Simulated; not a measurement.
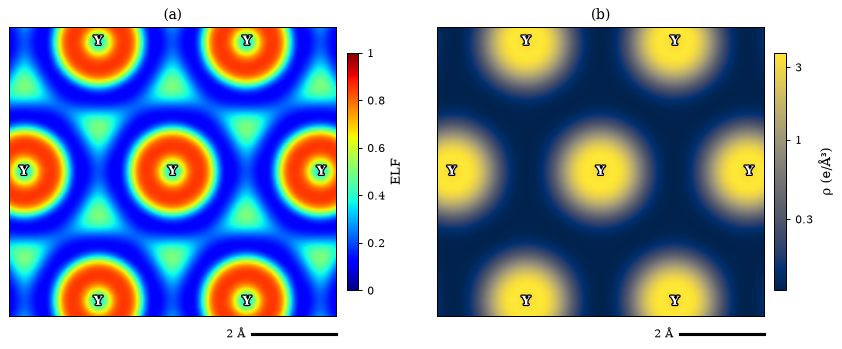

The picture shows: Y. (a) electron localisation function; (b) valence electron density on the (011̄) plane of the conventional cell.

Space group I4/mmm; changed on purpose from its base cell (strained and moved within a subgroup); computed without spin polarisation.

These are results of DFT PBEsol, scalar-relativistic, plane waves, PAW, not measurements.

Core electrons are frozen (PAW), and the valence fields are smoothed inside the atomic spheres.

```
CELL_PARAMETERS angstrom
0.00000 -2.49288 -2.49288
0.00000 -2.49288 2.49288
-5.06030 0.00000 0.00000
ATOMIC_POSITIONS crystal
Y 0.50000 0.50000 0.50000
Y 0.00000 0.00000 0.00000
```

> What does the map show?

- Atoms in the plane: Y.
- Y–Y (3.53 Å): the density is about 0.1 e/Å³ at the midpoint; the ELF is about 0.20 at the midpoint: no localised pair shows between them.
- Between the atoms the lowest density in this plane is 0.1 e/Å³.
- The features right at Y lie inside the PAW spheres, where the map follows smoothed inner orbitals and isn't to be read closely.

> Does the calculation make it a metal, or give it a gap?

It has no gap at the Fermi level at this level of theory.

Time and hardware: the PBEsol single point behind this needed 6.3 s of wall time on one thread (processor not recorded). Launch command: `dft run input.yaml --threads 1 --pin off --max-ram 1331MiB --backend cpu --events-out ev --progress --plain --runs-dir out`. The program was a development build.
